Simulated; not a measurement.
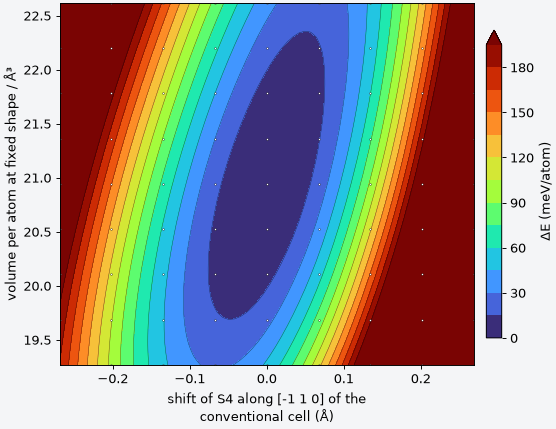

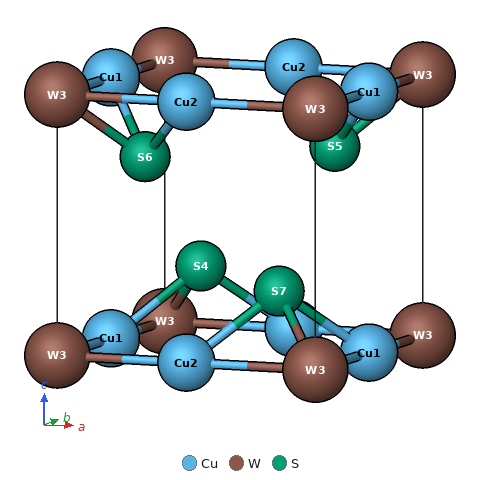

Energy landscape of Cu2WS4 (P-42m, No. 111; 7 atoms in the cell). The energy is mapped over a free internal coordinate and the cell. Coordinates scanned: (1) shift of S4 along [-1 1 0] of the conventional cell, Cartesian (−0.71 0.71 0), its symmetry partners moved as symmetry demands (measured in the relaxed cell); (2) volume per atom at fixed shape. Nothing is relaxed (all other coordinates fixed). The scan uses a 9 × 9 grid. Points are written as (first, second). All energies are given in meV/atom relative to the lowest grid point. Level of theory: DFT PBE+D3(BJ), scalar-relativistic, plane waves, PAW. Settings: cutoff 520 eV, k-mesh 6×6×6, gaussian smearing 0.05 eV, no spin polarisation.

The picture shows filled contours, dots at the grid points, one colour for all values above the top of the scale. Between grid points the surface is interpolated. The second picture is the structure at the lowest point

What does the map say about the system?

The lowest grid point is at (0.000 Å, 20.94 Å³). It is the only kind of minimum in the scanned range. The highest grid point, (0.269 Å, 19.27 Å³), lies 711 meV/atom above the lowest. The gap on the k-mesh is 1.2 eV at the lowest point and runs from 0.6 to 1.4 eV over the map.

The values on the grid:

```csv
"second ↓, first →",−0.269,−0.202,−0.135,−0.067,0.000,0.067,0.135,0.202,0.269
22.62,376,261,162,85,36,21,48,126,267
22.20,341,229,135,63,21,14,51,142,297
21.78,308,200,110,45,10,12,60,163,332
21.36,277,173,89,30,3,14,73,190,375
20.94,250,150,71,19,0,22,93,223,424
20.52,226,131,58,13,3,35,118,263,482
20.10,206,116,49,12,11,54,151,312,548
19.68,191,106,46,17,26,81,192,369,625
19.27,180,101,48,28,48,116,241,436,711
```

Each point was launched as `dft run input.yaml --threads 4 --pin off --max-ram 8192MiB --backend cpu --events-out ev --progress --plain --runs-dir out`. Time for the 81 points that were run: 11 min on 4 threads of Arm Neoverse V2 (shared host).
